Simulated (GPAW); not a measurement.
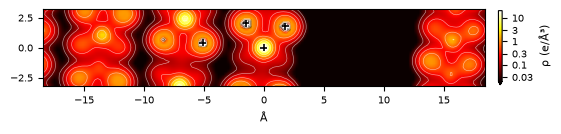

The valence electron density on a plane through atoms (crosses mark nuclei in the plane).

The calculation used GPAW 26.7.0, Kohn-Sham DFT of a periodic cell, PBE, GPAW PAW data sets (gpaw-data 1.2.1).

Candidates:
A. MoSe$_{2}$, a = 3.32 Å, b = 3.32 Å, c = 36.04 Å, α = 90.00°, β = 90.00°, γ = 120.00°. Space group P-3m1; a structure from a database of computed crystals, not necessarily the ambient phase.
B. WS$_{2}$, a = 3.18 Å, b = 3.18 Å, c = 35.18 Å, α = 90.00°, β = 90.00°, γ = 120.00°. Space group P-3m1; a structure from a database of computed crystals, not necessarily the ambient phase.
C. BaTiO$_{3}$, a = 3.99 Å, b = 5.67 Å, c = 5.69 Å, α = 90.00°, β = 90.00°, γ = 90.00°. Space group Amm2; computed pressure about 4 GPa in this cell.

Which system is this?

Candidate A: MoSe$_{2}$ on the (111) plane of the conventional cell, which holds Mo and Se. Mo–Se (2.53 Å): the density is about 0.53 e/Å³ at the midpoint.

Cost: 3 timed runs behind this (PBE single point; inputs of 5 to 12 atoms) took 3 to 8 min of wall time each, on one thread of Intel Xeon Platinum 8375C (Ice Lake) or Intel Xeon at 2.7 GHz. The hosts were shared, so the times are rough.
